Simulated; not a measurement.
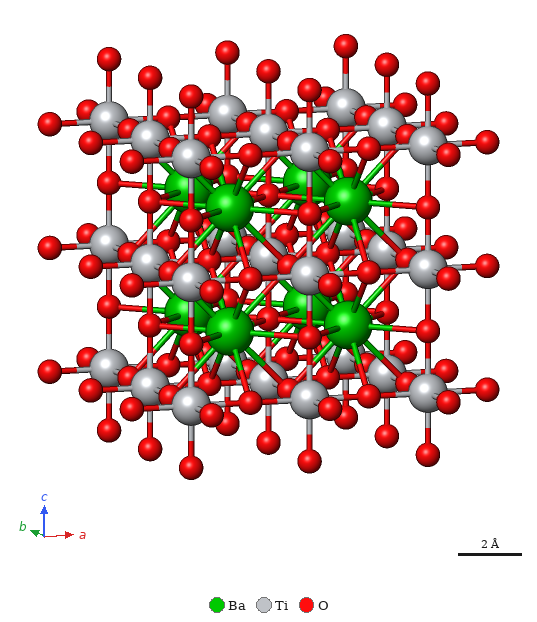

**Figure 1.** The structure (ball-and-stick view of the cell of the calculation, seen slightly off an axis; bonded neighbours outside the cell are drawn too). An atom can appear more than once, as a periodic image.

# Run report: BaTiO₃, single-point calculation (part 1 of 2)

System: BaTiO₃ (40 atoms in the cell).
Method: DFT PBE, scalar-relativistic, plane waves, PAW, no spin polarisation.

The structure derives from an entry of the Crystallography Open Database.

## What the program printed
```
Engine: dft, aarch64-unknown-linux-gnu
Pseudopotentials: kind: paw
Pseudopotential: Ba, paw, valence charge 10, recommended cutoff 420 eV (normal), Ba.paw
Pseudopotential: Ti, paw, valence charge 12, recommended cutoff 420 eV (normal), Ti.paw
Pseudopotential: O, paw, valence charge 6, recommended cutoff 420 eV (normal), O.paw
Functional definition: PBE
  parameter kappa = 0.804
  parameter beta = 0.06672455060314922
  exchange = pbe_x(kappa = kappa, mu = beta*pi^2/3)
  correlation = pbe_c(beta = beta)
Crystal: 40 atoms, lattice volume = 514.307 Å³
Basis set: ecut = 420 eV, 10059 PW (Γ), exchange–correlation on 108×108×108 points (8 copies of the dense FFT grid, shifted against one another)
Bands: 200, of which v1, the nominal top of the filled ones, is band 160 counted from 1 (159 counted from 0)
Symmetry: 384 space group operations
Space group: Pm-3m (ITA 221), of the structure as read, at distance tolerance 8.0e-5 Å
k-points: 4 of 8
Non-local potential: Ba, projectors of the file, l = 0: 3, l = 1: 2, l = 2: 2, l = 3: 2
Non-local potential: Ti, projectors of the file, l = 0: 3, l = 1: 2, l = 2: 3, l = 3: 1
Non-local potential: O, projectors of the file, l = 0: 2, l = 1: 2, l = 2: 1
PAW form: soft (Blöchl's): semilocal exchange-correlation on the pseudo side does not see the compensation charge
PAW one-centre angular grid: Ba, 194 points (default); XC on 64 Gauss nodes
PAW one-centre angular grid: Ti, 590 points (default); XC on 64 Gauss nodes
PAW one-centre angular grid: O, 110 points (default); XC on 64 Gauss nodes
Initial density: superposition of atomic densities (neutral atoms: chi_scale 0, normalization atom), corrected by the library's trained network
Initial wavefunctions: pseudopotential atomic-orbital guess
Functional: x = pbe(κ = 0.804, μ = 0.2195149727645171), c = pbe(β = 0.06672455060314922)
SCF iter   1: F=—  HF=-81276.363842 eV  |F-HF|=—  |Δ(HF+E_count)|=         —  Δρ=1.11e-3  dr2=2.08e-3  ethr=1.77e-3  ⟨swp⟩=5.2  Hψ=3189  notcnv=0  defer=19
preconditioner: auto → Resta (q_TF=auto, 2.521 Å⁻¹)  ε∞=6.0  [insulator: Δε(μ)=1.792 eV  Ē_g=11.746 eV  σ=0.050 eV  W_gap=1.00  n_scr=146 (ndim 8)  ℏωp=26.2 eV  f_vac=0.000  D(μ)=0.00/eV (n_scr^D=0)  ε∞_Penn≈6.0]
SCF iter   2: F=—  HF=-81276.363843 eV  |F-HF|=—  |Δ(HF+E_count)|=   1.14e-6  Δρ=5.92e-4  dr2=4.93e-4  ethr=6.49e-7  ⟨swp⟩=2.5  Hψ=1663  notcnv=0  defer=42
SCF iter   3: F=—  HF=-81276.365229 eV  |F-HF|=—  |Δ(HF+E_count)|=   1.39e-3  Δρ=8.38e-5  dr2=4.15e-5  ethr=1.54e-7  ⟨swp⟩=2.0  Hψ=1179  notcnv=0  defer=7
automatic band count: iteration 3 solves 186 bands in place of 200: the levels show a gap, and the empty bands left out lie too high to hold charge; the band table lists the bands solved (type scf.n_extra_bands for more)
SCF iter   4: F=—  HF=-81276.372167 eV  |F-HF|=—  |Δ(HF+E_count)|=   6.94e-3  Δρ=4.28e-5  dr2=6.67e-6  ethr=1.30e-8  ⟨swp⟩=2.8  Hψ=1335  notcnv=0  defer=7
SCF iter   5: F=—  HF=-81276.372169 eV  |F-HF|=—  |Δ(HF+E_count)|=   1.70e-6  Δρ=1.28e-5  dr2=3.63e-7  ethr=2.09e-9  ⟨swp⟩=2.0  Hψ=1260  notcnv=0  defer=7
SCF iter   6: F=-81276.372169 eV  HF=-81276.372169 eV  |F-HF|=2.05e-8  |Δ(HF+E_count)|=   2.78e-7  Δρ=5.44e-6  dr2=5.05e-8  ethr=3.13e-11  ⟨swp⟩=8.8  Hψ=3180  notcnv=0
SCF 1 converged in 6 iterations: F = -81276.372169 eV  dr2 = 5.05e-8
  greatest PAW one-centre occupation: 0.999 electrons in one spin orbital (limit 2), on the Ti atom at site 15 (counted from 0), in its partial waves of l = 0
SCF converged after 6 iterations
Free energy (F): -81276.372169 eV
Harris-Foulkes:  -81276.372169 eV  (|F-HF|=2.05e-8)
Internal energy: -81276.372169 eV  (E = F + TS)
E sigma→0 (E₀):  -81276.372169 eV
Fermi energy:    11.164126 eV
--- Per-component energies (eV) ---
  E_band       = -1134.019195
  E_kinetic    = 7756.982070
  E_local      = -16773.395284  (includes V_loc(G=0)·N_el)
  E_nonlocal   = 1626.856241
  E_hartree    = 6546.802530
  E_xc         = -3931.524651
  E_vxc        = -4368.844235  (∫ρ·V_xc dr)
  E_paw        = -53954.902125  (= ΣΔE_a)
  E_vpaw       = -2469.296315  (= ΣTr[D̂ρ^β])
  E_aug_tail   = 0.058676  (compensation charges beyond the density's cutoff)
  E_ewald      = -22547.249626
  E_smearing   = -0.000000  (= −TS)
  E_closure    = -0.000000  (closes the sum)
  Σ components = -81276.372169   (vs F -81276.372169, Δ=0.00e0)
--- Forces (eV/Å), atoms counted from 1 ---
  atom   1  Ba    -0.00000000    -0.00000000     0.00000000
  atom   2  Ba    -0.00000000    -0.00000000    -0.00000000
  atom   3  Ba    -0.00000000    -0.00000000     0.00000000
  atom   4  Ba    -0.00000000    -0.00000000     0.00000000
  atom   5  Ba    -0.00000000    -0.00000000     0.00000000
  atom   6  Ba    -0.00000000    -0.00000000    -0.00000000
  atom   7  Ba    -0.00000000    -0.00000000     0.00000000
  atom   8  Ba    -0.00000000    -0.00000000    -0.00000000
  atom   9  Ti    -0.00000000     0.00000000     0.00000000
  atom  10  Ti    -0.00000000     0.00000000    -0.00000000
  atom  11  Ti    -0.00000000     0.00000000     0.00000000
  atom  12  Ti    -0.00000000     0.00000000    -0.00000000
  atom  13  Ti    -0.00000000    -0.00000000    -0.00000000
  atom  14  Ti    -0.00000000    -0.00000000    -0.00000000
  atom  15  Ti    -0.00000000     0.00000000    -0.00000000
  atom  16  Ti    -0.00000000    -0.00000000    -0.00000000
  atom  17  O     -0.00000000    -0.00000000     0.00000000
  atom  18  O     -0.00000000    -0.00000000    -0.00000000
  atom  19  O     -0.00000000    -0.00000000     0.00000000
  atom  20  O     -0.00000000     0.00000000     0.00000000
  atom  21  O     -0.00000000    -0.00000000    -0.00000000
  atom  22  O     -0.00000000    -0.00000000    -0.00000000
  atom  23  O     -0.00000000     0.00000000     0.00000000
  atom  24  O     -0.00000000    -0.00000000     0.00000000
  atom  25  O      0.00000000     0.00000000     0.00000000
  atom  26  O      0.00000000     0.00000000     0.00000000
  atom  27  O      0.00000000     0.00000000     0.00000000
  atom  28  O      0.00000000     0.00000000     0.00000000
  atom  29  O     -0.00000000    -0.00000000     0.00000000
  atom  30  O     -0.00000000    -0.00000000     0.00000000
  atom  31  O     -0.00000000     0.00000000     0.00000000
  atom  32  O     -0.00000000     0.00000000     0.00000000
  atom  33  O      0.00000000     0.00000000     0.00000000
  atom  34  O      0.00000000     0.00000000    -0.00000000
  atom  35  O      0.00000000    -0.00000000    -0.00000000
  atom  36  O      0.00000000    -0.00000000    -0.00000000
  atom  37  O     -0.00000000     0.00000000    -0.00000000
  atom  38  O     -0.00000000     0.00000000    -0.00000000
  atom  39  O     -0.00000000    -0.00000000     0.00000000
  atom  40  O     -0.00000000    -0.00000000     0.00000000
  max |Σ_I F_I| component: 6.32e-24 eV/Å
--- Band table (eV) ---
  k-point 0: bands = ["-46.3106", "-46.3098", "-46.3098", "-46.3098", "-46.3089", "-46.3089", "-46.3089", "-46.3081", "-22.5791", "-22.5791", "-22.5791", "-22.5758", "-22.5758", "-22.5758", "-22.5758", "-22.5758", "-22.5758", "-22.5733", "-22.5733", "-22.5733", "-22.5285", "-22.5285", "-22.5285", "-22.5264", "-22.5264", "-22.5264", "-22.5264", "-22.5264", "-22.5264", "-22.5245", "-22.5245", "-22.5245", "-14.3702", "-14.2499", "-14.2499", "-14.2499", "-14.1729", "-14.1729", "-14.1729", "-14.1065",
      "-6.7907", "-6.7907", "-6.7907", "-6.5659", "-6.2157", "-6.2157", "-6.2157", "-5.8961", "-5.8961", "-5.8638", "-5.8638", "-5.8638", "-5.8310", "-5.8310", "-5.8310", "-5.8310", "-5.8310", "-5.8310", "-5.6602", "-5.6602", "-5.6602", "-5.5968", "-5.5968", "-5.5968", "-0.2768", "-0.2768", "-0.2768", "0.3983", "0.3983", "0.3983", "0.3983", "0.3983", "0.3983", "0.4367", "0.4367", "0.4367", "0.6078", "0.6078", "0.6078", "0.6078",
      "0.6078", "0.6078", "0.8185", "0.8185", "0.8185", "0.8463", "0.8463", "0.8463", "5.8300", "6.0137", "6.0137", "6.0137", "6.2932", "6.2932", "6.2932", "6.3138", "6.3138", "6.3138", "6.4549", "6.4549", "6.4549", "6.4709", "6.4709", "7.5513", "7.5513", "7.5513", "7.5513", "7.5513", "7.5513", "7.6412", "7.6412", "7.6412", "7.6412", "7.6412", "7.6412", "7.9292", "7.9292", "7.9292", "8.0075", "8.0075",
      "8.0075", "8.3764", "8.3764", "8.3764", "8.4178", "8.4178", "8.4178", "8.4632", "8.4632", "8.4632", "8.4632", "8.4632", "8.4632", "8.5787", "8.5787", "8.5787", "9.1657", "9.1657", "9.1657", "9.4369", "9.4369", "9.4369", "9.4369", "9.4369", "9.4369", "9.5977", "9.5977", "9.5977", "9.5977", "9.5977", "9.5977", "10.1620", "10.1620", "10.1620", "10.2218", "10.2218", "10.2218", "10.2705", "10.2705", "10.2705",
      "12.0578", "12.0578", "12.0578", "12.1840", "12.1840", "12.1840", "13.7716", "13.7716", "13.7716", "13.7716", "13.7716", "13.7716", "13.7902", "13.7902", "13.7902", "13.7902", "13.7902", "13.7902", "14.2020", "14.2020", "14.2068", "14.2068", "14.2068", "14.2079", "14.2079", "14.2079"]
```

Run time: the run behind this (40 atoms in its input) took 6.6 s (wall time) on 4 threads of Arm Neoverse V2, with a peak memory of 2.1 GiB. Command: `dft run input.yaml --threads 4 --pin off --max-ram 10240MiB --backend cpu --events-out ev --progress --plain --runs-dir out`. The host was shared, and the program was a development build.
